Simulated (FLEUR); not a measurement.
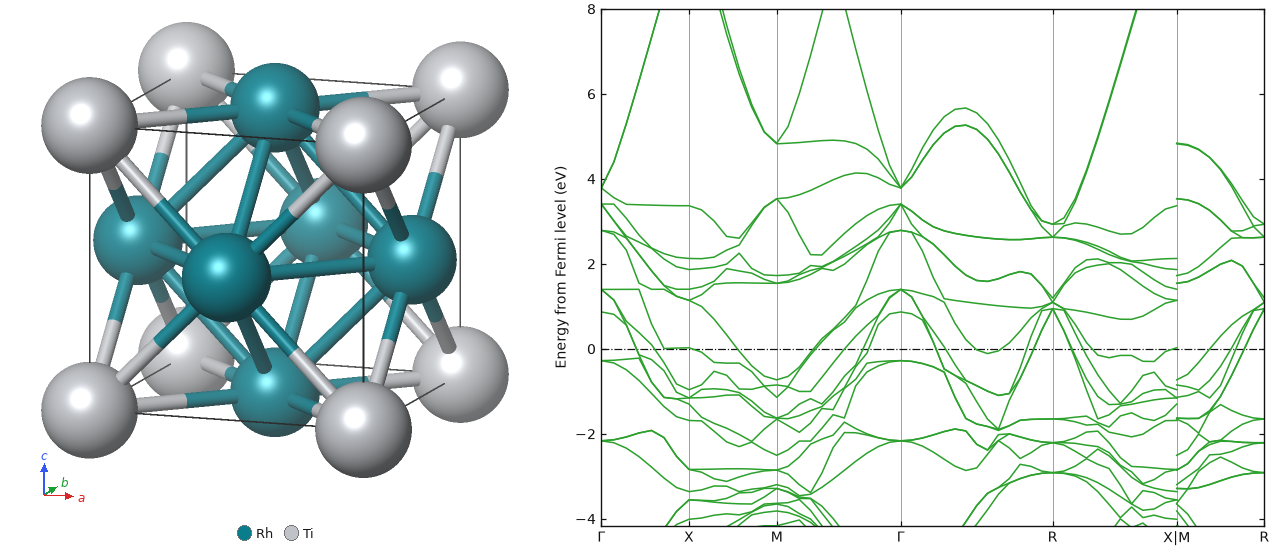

Band structure, beside the structure. Energies are counted from the Fermi level.

Calculation on TiRh3, space group Pm-3m, 4 atoms in the cell; cubic a = 3.822 Å.

FLEUR MaX-R8.1 (later development tree); r2SCAN, all-electron, no spin polarisation, no spin-orbit coupling, 7×7×7 k mesh, Fermi-Dirac smearing of 0.05 eV.

Metal, semiconductor or insulator?

A metal: bands cross the Fermi level along this path.

The meta-GGA is that of a development version, with a GGA for the radial functions and cores and without core tails. Bands are joined in order of energy, so crossings between the computed points show as kinks or gaps.

Cost: the r2SCAN band structure behind this (4 atoms in its input) took 82 s of wall time on one thread of Arm Neoverse V1. The host was shared, so the time is rough.
